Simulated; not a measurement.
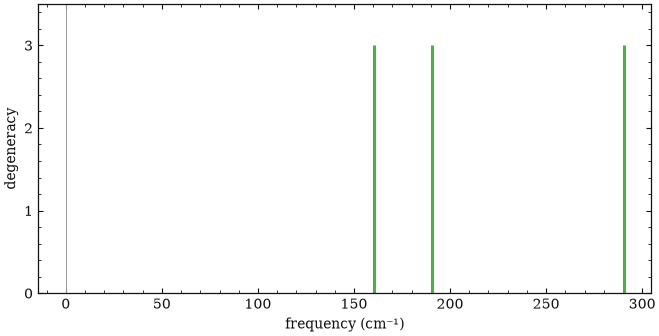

Zone-centre optical phonon frequencies (the three acoustic modes are left out) for AlCu₃, space group Fm-3m (No. 225).

No frequency is imaginary, so the structure is stable to these displacements (zone-boundary modes weren't tested here). The highest mode lies at 290.3 cm⁻¹. The optical modes lie at 160.3 (×3), 190.4 (×3), 290.3 (×3) cm⁻¹.

Computed with an electronic-structure code: harmonic phonon frequencies at the zone centre with atoms at rest in the given cell, without the long-range term of polar modes, the three translations left out, imaginary frequencies are negative; plane waves with PAW datasets, Γ-centred k mesh. Level: PBE, no spin polarisation.

wave cutoff 420 eV; k mesh 12×12×12; occupations Fermi–Dirac; smearing width 0.15 eV; volume relative to the relaxed cell 0.98; phonon method linear response.

Starting cell:
```
Al Cu
1.0
     0.00000    2.90816    2.90816
     2.90816    0.00000    2.90816
     2.90816    2.90816    0.00000
Al Cu
1 3
Cartesian
  0.0000 0.0000 0.0000
  2.9082 2.9082 2.9082
  1.4541 1.4541 1.4541
  4.3622 4.3622 4.3622
```

Limits of the calculation: metal sensitive to the k mesh.

Cost: the PBE phonon run behind this took 99 s (wall time) on one thread of Intel Xeon at 2.7 GHz, with a peak memory of 1.2 GiB. Command: `dft run input.yaml --threads 1 --pin off --max-ram 3072MiB --backend cpu --events-out ev --progress --plain --runs-dir out`. The host was shared with other jobs. The program was a development build.
